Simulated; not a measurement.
**Energy of ZnS along a strain of the cell**

System: ZnS (4 atoms in the cell).
Method: DFT r2SCAN, scalar-relativistic, plane waves, PAW, no spin polarisation.

The 6 runs differ only in the geometry, by a strain of the cell at fixed fractional positions. Against run 4, the strain is εxx = −0.01 η, εxz = η and εzz = −0.01 η. The structure derives from an entry of the Crystallography Open Database.

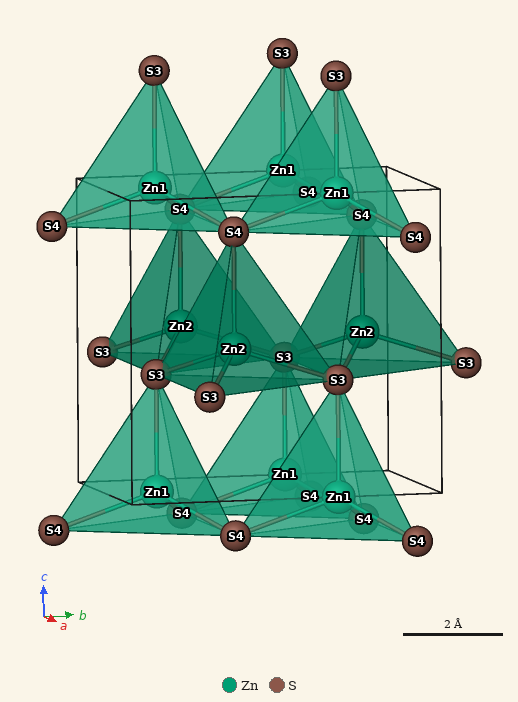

Figure 1. The structure of run 4 (polyhedral view of the cell 2 times as large as that of the calculation, set on its symmetry axes, seen slightly off an axis; polyhedra are completed across the faces of the cell; atoms are numbered from 1 in the order of the input).

### Input of run 4
```yaml
crystal:
  lattice:
    - [3.8109987816, 0.0, 0.0428737363]
    - [-1.9054993908, 3.3004217586, -0.0214368681]
    - [0.0701325, 0.0, 6.234]
  atoms:
    - { symbol: Zn, position: [0.3333333333, 0.6666666667, 0.0] }
    - { symbol: Zn, position: [0.6666666667, 0.3333333333, 0.5] }
    - { symbol: S, position: [0.3333333333, 0.6666666667, 0.385] }
    - { symbol: S, position: [0.6666666667, 0.3333333333, 0.885] }
basis:
  ecutwfc: 500
kpoints:
  mp_grid: { grid: [6, 6, 4] }
hamiltonian:
  xc: r2scan
scf:
  occupations: { method: gaussian, width: 0.05 }
output:
  forces: true
  stress: true
  eigenvalues: true
```

Command:
```bash
dft run input.yaml --threads 1 --pin off --max-ram 2560MiB --backend cpu --events-out ev --progress --plain --runs-dir out
```

Run 2 differs from it as follows:
```diff
-    - [3.8109987816, 0.0, 0.0428737363]
-    - [-1.9054993908, 3.3004217586, -0.0214368681]
-    - [0.0701325, 0.0, 6.234]
+    - [3.8109987816, 0.0, -0.0571649817]
+    - [-1.9054993908, 3.3004217586, 0.0285824909]
+    - [-0.09351, 0.0, 6.234]
```

### Results, with one run withheld

| run | strain parameter η (%) | free energy per atom, from the lowest run given (meV) | pressure (GPa) | gap on the mesh (eV) |
| --- | --- | --- | --- | --- |
| 1 | −4.1255 | 7.85 | 0.25 | 2.69 |
| 2 | −2.6253 | ? | ? | ? |
| 3 | −0.3750 | 0.00 | 0.13 | 2.79 |
| 4 | 0.0000 | 0.65 | 0.14 | 2.78 |
| 5 | 0.7501 | 2.75 | 0.17 | 2.74 |
| 6 | 1.1251 | 4.19 | 0.20 | 2.72 |

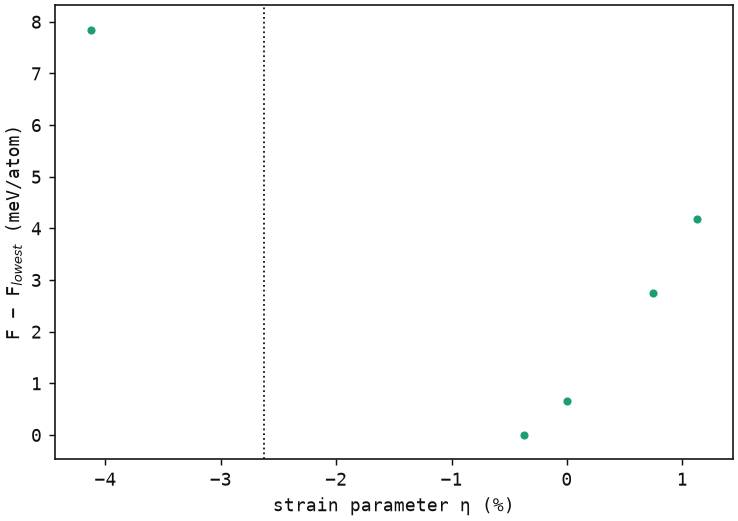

Figure 2. Free energy per atom of the runs given; the dotted line marks run 2.

Fit the runs given and predict run 2.

A cubic polynomial in the coordinate, fitted to the 5 runs given, misses them by under 0.01 meV per atom. With x = η + 0.5251, it reads F = −0.18922 + 1.1124 x + 0.93271 x² + 0.00099135 x³ (meV per atom). At run 2 it gives 1.58 meV per atom, and the run itself gives 1.57. The fit has its minimum at η = −1.1220 %. The gap on the mesh lies between 2.69 eV (run 1) and 2.79 eV (run 3); run 2 has 2.76 eV. These are gaps of this functional on this mesh, which can miss the band edges; they aren't the measured gap.

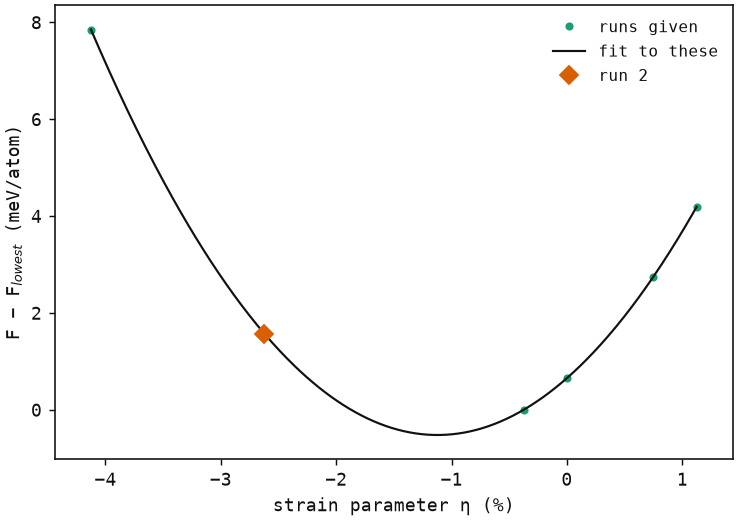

Figure 3. The fit and the withheld run.

### Output, shortened to warnings, some set-up lines, iterations and results (run 2)
```
Basis set: ecut = 500 eV, 1975 PW (Γ), exchange–correlation on 120×120×192 points (64 copies of the dense FFT grid, shifted against one another)
Symmetry: 2 space group operations
k-points: 47 of 144 (time reversal used)
Initial density: superposition of atomic densities (neutral atoms: chi_scale 0, normalization atom), corrected by the library's trained network
[...]
SCF iter   1: F=—  HF=-8466.861212 eV  |F-HF|=—  |Δ(HF+E_count)|=         —  Δρ=1.56e-2  dr2=9.33e-2  dr2_τ=1.36e-2  ethr=1.77e-3  ⟨swp⟩=5.9  Hψ=4905  notcnv=0
SCF iter   2: F=—  HF=-8466.861942 eV  |F-HF|=—  |Δ(HF+E_count)|=   7.30e-4  Δρ=2.42e-3  dr2=2.80e-3  dr2_τ=5.24e-4  ethr=2.59e-4  ⟨swp⟩=2.2  Hψ=2365  notcnv=0
SCF iter   3: F=—  HF=-8466.858652 eV  |F-HF|=—  |Δ(HF+E_count)|=   3.29e-3  Δρ=3.28e-3  dr2=3.92e-3  dr2_τ=2.84e-5  ethr=7.77e-6  ⟨swp⟩=2.0  Hψ=1969  notcnv=0
SCF iter   4: F=—  HF=-8466.858356 eV  |F-HF|=—  |Δ(HF+E_count)|=   2.96e-4  Δρ=6.91e-4  dr2=1.99e-4  dr2_τ=7.00e-6  ethr=7.77e-6  ⟨swp⟩=2.0  Hψ=1698  notcnv=0
SCF iter   5: F=—  HF=-8466.858391 eV  |F-HF|=—  |Δ(HF+E_count)|=   3.53e-5  Δρ=1.59e-4  dr2=1.54e-5  dr2_τ=4.84e-7  ethr=5.53e-7  ⟨swp⟩=2.0  Hψ=1880  notcnv=0
SCF iter   6: F=—  HF=-8466.858399 eV  |F-HF|=—  |Δ(HF+E_count)|=   7.60e-6  Δρ=4.15e-5  dr2=8.71e-7  dr2_τ=4.97e-9  ethr=4.27e-8  ⟨swp⟩=2.0  Hψ=1880  notcnv=0
SCF iter   7: F=-8466.858399 eV  HF=-8466.858399 eV  |F-HF|=1.01e-8  |Δ(HF+E_count)|=   3.94e-7  Δρ=5.37e-6  dr2=2.40e-8  dr2_τ=5.48e-10  ethr=2.78e-10  ⟨swp⟩=6.1  Hψ=5333  …
SCF 1 converged in 7 iterations: F = -8466.858399 eV  dr2 = 2.40e-8
SCF converged after 7 iterations
Free energy (F): -8466.858399 eV
Harris-Foulkes:  -8466.858399 eV  (|F-HF|=1.01e-8)
Internal energy: -8466.858399 eV  (E = F + TS)
E sigma→0 (E₀):  -8466.858399 eV
Fermi energy:    7.023958 eV
--- Per-component energies (eV) ---
  E_band       = -2.882868
  E_kinetic    = 475.244016
  E_local      = -4092.358506  (includes V_loc(G=0)·N_el)
  E_nonlocal   = 1293.329711
  E_hartree    = 1717.459630
  E_xc         = -431.606320
  E_vxc        = -296.481038  (∫ρ·V_xc dr)
  E_paw        = -4919.933517  (= ΣΔE_a)
  E_vpaw       = -832.196676  (= ΣTr[D̂ρ^β])
  E_aug_tail   = -0.000109  (compensation charges beyond the density's cutoff)
  E_vtau       = 14.658908  (kinetic-family band-sum trace: ∫τ·v_τ [+ j·A + Jᵃ·Aᵃ] dr)
  E_ewald      = -2508.408532
  E_core_change = -0.584771  (= ΣΔE_core)
  E_smearing   = -0.000000  (= −TS)
  E_closure    = 0.000000  (closes the sum)
  Σ components = -8466.858399   (vs F -8466.858399, Δ=0.00e0)
--- Forces (eV/Å), atoms counted from 1 ---
  atom   1  Zn     0.11446248     0.00629391     0.31839863
  atom   2  Zn     0.11446248    -0.00629391     0.31839863
  atom   3  S     -0.11446155     0.00866821    -0.31841989
  atom   4  S     -0.11446155    -0.00866821    -0.31841989
  max |Σ_I F_I| component: 4.25e-5 eV/Å
--- Stress (GPa, compression-positive) ---
        0.809677      -0.000000       1.143516
       -0.000000       0.789813       0.000000
        1.143516       0.000000      -1.127081
  P = ⅓ Tr σ = 0.1575 GPa (1.575 kbar)
```

Timing: 6 timed runs behind this (r2SCAN single point; inputs of 4 atoms) took 16 to 17 s of wall time each (median 17 s), on one thread of Arm Neoverse V2. The hosts were shared, and the program was a development build.
